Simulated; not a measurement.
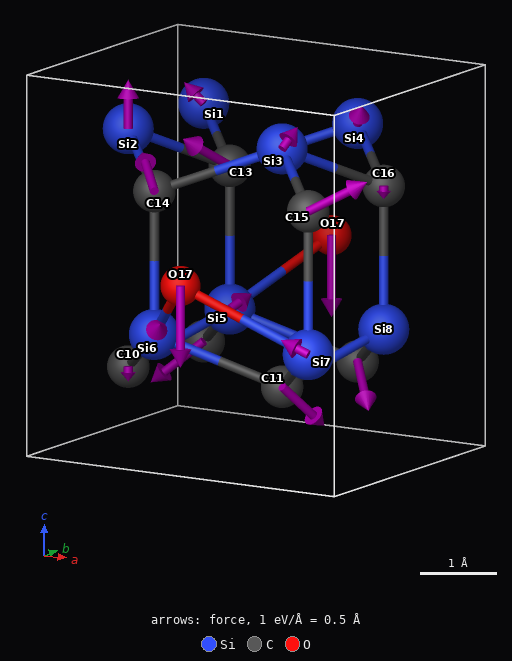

Starting geometry of a defect cell of composition Si$_{8}$C$_{8}$O with the computed forces as purple arrows. A ball-and-stick model of the cell of the calculation, reduced to other axes (origin shifted), seen slightly off an axis. Lengths and directions refer to the drawn axes.

Case: O interstitial, charge +0, atoms relaxed at the host's cell.

Theory: DFT PBE, scalar-relativistic, plane waves, PAW. Settings: plane-wave cutoff 420 eV; k-point mesh 4 × 4 × 4; occupations gaussian; smearing width 0.01 eV; no spin polarisation; atoms relaxed in a fixed cell; force threshold 0.025 eV/Å; at most 45 steps.

**Is this structure relaxed? If not, where do the atoms go?**

It isn't relaxed: the largest force vector, on the O atom, is 2.19 eV/Å. The final displacements follow the starting forces only in part (cosine between the two patterns 0.84). The atom that moves furthest is the O atom (0.32 Å along −c). By element the largest moves are O 0.32 Å, C 0.12 Å, Si 0.12 Å. The lattice vectors keep their values. Among the contacts that change: O–Si 1.976 → 1.795 Å, C–Si 1.893 → 1.964 Å, C–Si 1.893 → 1.824 Å, C–Si 1.907 → 1.848 Å. Bond angles that change, for instance: C–Si–O 64.6° → 77.8°, Si–O–Si 102.9° → 113.2°, Si–C–Si 109.5° → 99.5°. The energy falls by 1.278 eV per cell of the calculation in 5 accepted moves (6 points after the start). Largest force component: 2.2 eV/Å at the start, 0.007 eV/Å at the end. 1 step only repeated the SCF at the same geometry.

Limits of the set-up: the periodic images lie only 5.1 Å apart, so the values are limited by the cell's size.

The PBE relaxation behind this (17 atoms in its input) took 25 s (wall time) on 4 threads of Arm Neoverse V1, with a peak memory of 0.53 GiB. Command: `dft run input.yaml --threads 4 --pin off --max-ram 8192MiB --backend cpu --events-out ev --progress --plain --runs-dir out`. The machine was shared, and the program was a development build.
